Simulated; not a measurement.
System: Bi2Pd.

Input file:

```
crystal:
  lattice:
    - [-1.681, 1.681, 6.4915]
    - [1.681, -1.681, 6.4915]
    - [1.681, 1.681, -6.4915]
  atoms:
    - { symbol: Bi, position: [0.363, 0.363, 0.0] }
    - { symbol: Bi, position: [0.637, 0.637, 0.0] }
    - { symbol: Pd, position: [0.0, 0.0, 0.0] }
basis:
  ecutwfc: 500
kpoints:
  mp_grid: { grid: [18, 18, 18] }
hamiltonian:
  xc: r2scan
scf:
  occupations: { method: gaussian, width: 0.1 }
output:
  forces: true
  stress: true
  eigenvalues: true
  write_density: true
  write_potential: true
  elf: true
  volumetric_format: npy
relax:
  adjacent_minimum: "off"
  f_tol: 0.005
  max_steps: 80
  cell: { stress_tol: 0.05 }
```

Command:

```sh
dft run input.yaml --threads 2 --pin off --max-ram 5120MiB --backend cpu --events-out ev --progress --plain --runs-dir out
```

Below, planes, directions and counts refer to the conventional cell (a = 3.38 Å, b = 3.38 Å, c = 13.23 Å, α = 90.00°, β = 90.00°, γ = 90.00°).

The fields are those of the relaxed geometry.

Space group I4/mmm.

Theory: DFT r2SCAN, scalar-relativistic, plane waves, PAW.

> What can the converged valence pseudo-density and electron localisation function tell about the bonding?

Bi–Pd (2.97 Å): the density is about 0.25 e/Å³ at the midpoint; the ELF is about 0.30 at the midpoint: no shared electron pair shows on this line.

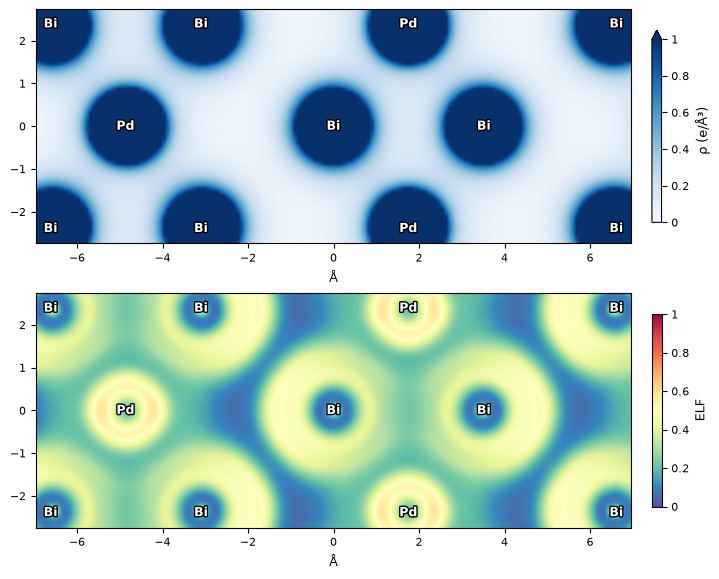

Computed valence pseudo-density and electron localisation function on the (11̄0) plane of the conventional cell, in this order. 

The density is the valence pseudo-density of a PAW calculation; it isn't the true density close to the nuclei.

A run of the r2SCAN cell relaxation behind this (3 atoms in its input) took 9 min of wall time on 2 threads of AMD EPYC 7R43 (Zen 3), with a peak memory of 1.4 GiB. The host was shared with other jobs. The program was a development build.
